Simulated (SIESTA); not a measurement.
**Energy of CO₂ along an even scaling of the cell**

System: CO₂ (Cmce, 6 atoms in the cell).
Method: Kohn-Sham DFT of a periodic cell, LDA, PseudoDojo 0.4 standard, converted to PSML, no spin polarisation (SIESTA 5.4.2).

The 7 runs differ only in the geometry, by an even scaling of the cell at fixed fractional positions. The structure derives from a Materials Project entry.

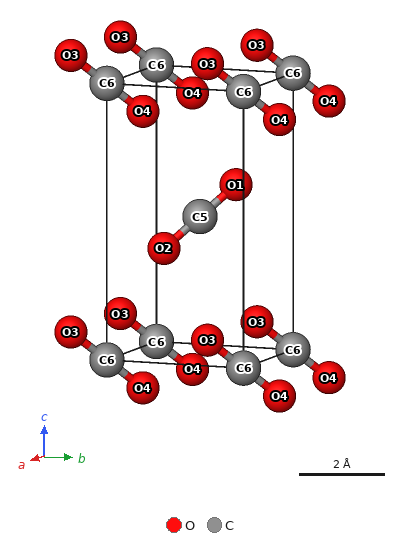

Figure 1. The structure of run 4 (ball-and-stick view of the cell of the calculation, seen slightly off an axis; atoms are numbered from 1 in the order of the input). An atom can appear more than once, as a periodic image.

## Input of run 4
```
SystemName                      CO2
SystemLabel                     CO2
NumberOfSpecies                 2
NumberOfAtoms                   6
%block ChemicalSpeciesLabel
  1   8 O
  2   6 C
%endblock ChemicalSpeciesLabel

LatticeConstant                 1.0 Ang
%block LatticeVectors
     2.6359112300    -2.3873781200     0.0000000000
     2.6359112300     2.3873781200     0.0000000000
     0.0000000000     0.0000000000     6.5871749100
%endblock LatticeVectors
AtomicCoordinatesFormat         Fractional
%block AtomicCoordinatesAndAtomicSpecies
     0.3065085700     0.6934914300     0.6081566100  1  O
     0.6934914300     0.3065085700     0.3918433900  1  O
     0.1934914300     0.8065085700     0.1081566100  1  O
     0.8065085700     0.1934914300     0.8918433900  1  O
     0.5000000000     0.5000000000     0.5000000000  2  C
     0.0000000000     0.0000000000     0.0000000000  2  C
%endblock AtomicCoordinatesAndAtomicSpecies

%block kgrid.MonkhorstPack
    6   0   0  0.0
    0   6   0  0.0
    0   0   3  0.0
%endblock kgrid.MonkhorstPack
XC.Functional                   LDA
XC.Authors                      PW92
PAO.BasisSize                   DZP
PAO.EnergyShift                 0.003 Ry
Mesh.Cutoff                     800 Ry
OccupationFunction              FD
ElectronicTemperature           0.05 eV
MaxSCFIterations                120
SCF.MustConverge                false
SCF.Mixer.Method                Pulay
SCF.Mixer.Weight                0.25
SCF.Mixer.History               8
SCF.DM.Tolerance                5.0e-05
SCF.H.Tolerance                 1.0e-03 eV
WriteForces                     true
Charge.Mulliken                 end
```

Command:
```bash
siesta CO2.fdf > CO2.out 2>&1
```

Run 5 differs from it as follows:
```diff
-     2.6359112300    -2.3873781200     0.0000000000
-     2.6359112300     2.3873781200     0.0000000000
-     0.0000000000     0.0000000000     6.5871749100
+     2.6533681045    -2.4031890319     0.0000000000
+     2.6533681045     2.4031890319     0.0000000000
+     0.0000000000     0.0000000000     6.6307998563
```

## Results, with one run withheld

```tsv
run	volume per atom (Å³)	free energy per atom, from the lowest run given (meV)	pressure (GPa)	gap on the mesh (eV)
1	12.988	43.00	12.93	7.28
2	13.265	23.78	9.41	7.20
3	13.541	10.37	6.20	7.12
4	13.818	2.24	3.28	7.05
5	14.094	?	?	?
6	14.370	0.00	−1.81	6.88
7	14.647	5.06	−4.01	6.79
```

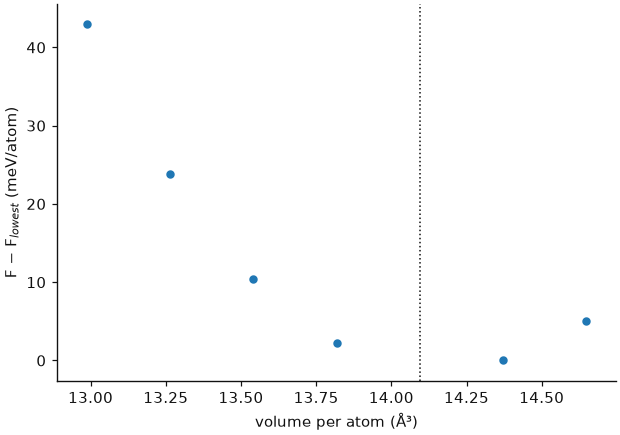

Figure 2. Free energy per atom of the runs given; the dotted line marks run 5.

Estimate the energy of run 5 from the others.

A cubic polynomial in V^(−2/3) (the Birch–Murnaghan form), fitted to the 6 runs given, misses them by at most 0.02 meV per atom. With x = V^(−2/3) − 0.17423 Å⁻², it reads F = 3.7655 + 2924.4 x + 4.2969e+05 x² − 3.4646e+05 x³ (meV per atom). At run 5 it gives −1.07 meV per atom, and the run itself gives −1.07. The slope of the fit gives a pressure −dF/dV of 0.61 GPa there, and the run prints 0.61 GPa. The fit has its minimum at 14.162 Å³ per atom, where V d²F/dV² gives 127 GPa. Cell shape and fractional positions are held, so this is the stiffness under even scaling; the relaxed bulk modulus wasn't computed and can be far lower in a crystal of layers, chains or molecules like this one. The gap on the mesh goes, without turning, from 7.28 eV in run 1 to 6.79 eV in run 7; run 5 has 6.96 eV. These are gaps of this functional on this mesh, which can miss the band edges; they aren't the measured gap.

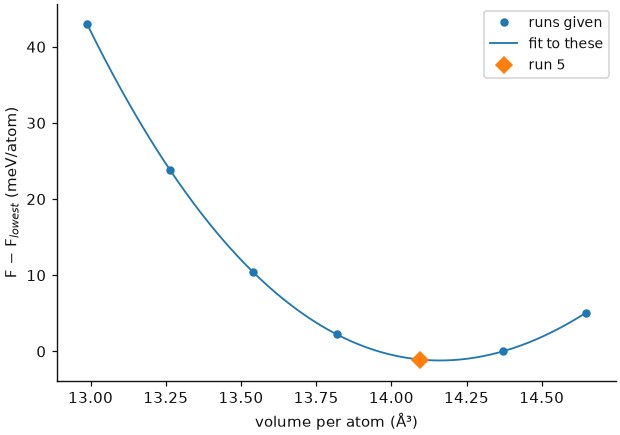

Figure 3. The fit and the withheld run.

## Some lines of the output (run 5)
```
[...]
outcell: Cell volume (Ang**3)        :     84.5632
stepf: Fermi-Dirac step function
siesta: Etot    =     -2117.607417
siesta: FreeEng =     -2117.607417
        iscf     Eharris(eV)        E_KS(eV)     FreeEng(eV)     dDmax    Ef(eV) dHmax(eV)
siesta: E_KS(eV) =            -2120.6294
siesta: E_KS - E_eggbox =     -2120.6294
siesta: Etot    =     -2120.629441
siesta: FreeEng =     -2120.629441
siesta:         Fermi =      -4.836314
siesta: Cell volume =         84.563189 Ang**3
    Orbital volume contribution        =           2.282266 eV
```

Notes: Points of doubt noted for this run: mulliken charges mean little with such far-reaching orbitals. With a small basis of atomic orbitals these values can differ much from converged plane-wave results.

Time and hardware: 7 timed runs behind this (LDA single point; inputs of 6 atoms) needed 28 to 30 s of wall time each (median 29 s), on one thread of Intel Xeon 6975P-C (Granite Rapids). The hosts were shared with other jobs, which can slow a run.
